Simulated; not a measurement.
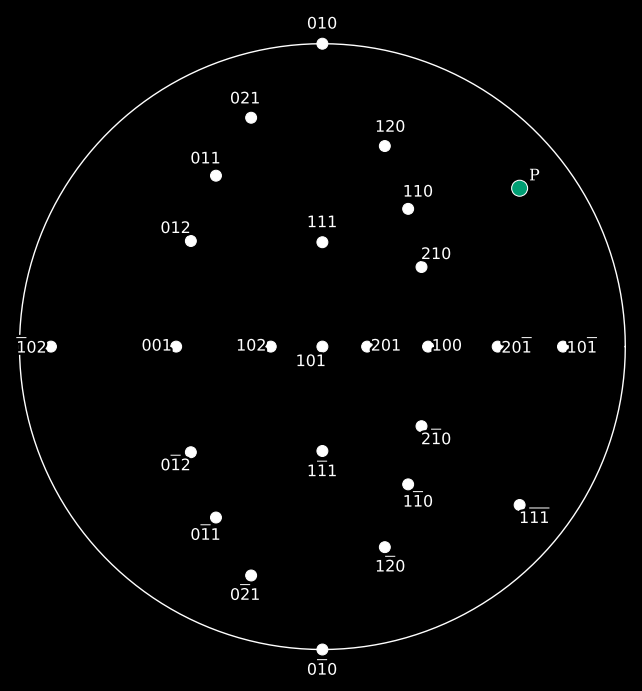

Stereographic projection of plane normals (upper hemisphere) centred on (1 0 1). Crystal: VPbO₃, the geometry relaxed with DFT, PAW plane waves, r2scan+U. Geometry calculated from the standardised cell; symmetry tolerance 0.002 Å.

a = 3.793 Å, b = 3.798 Å, c = 4.776 Å, α = 90.00°, β = 90.00°, γ = 90.00°.

Question: Index the pole marked P.

Answer: P is (1 1 −1), 79.7° from the centre.

Question: What is the angle between the normals of (2 0 1) and (1 0 0), and what are their d_hkl = 1/|g|?

Answer: 21.7°; d = 1.763 Å and 3.793 Å.

The run behind this (10 atoms in its input) took 10 min (wall time) on 2 threads of Arm Neoverse V2. The host was shared with other jobs. The program was a development build.
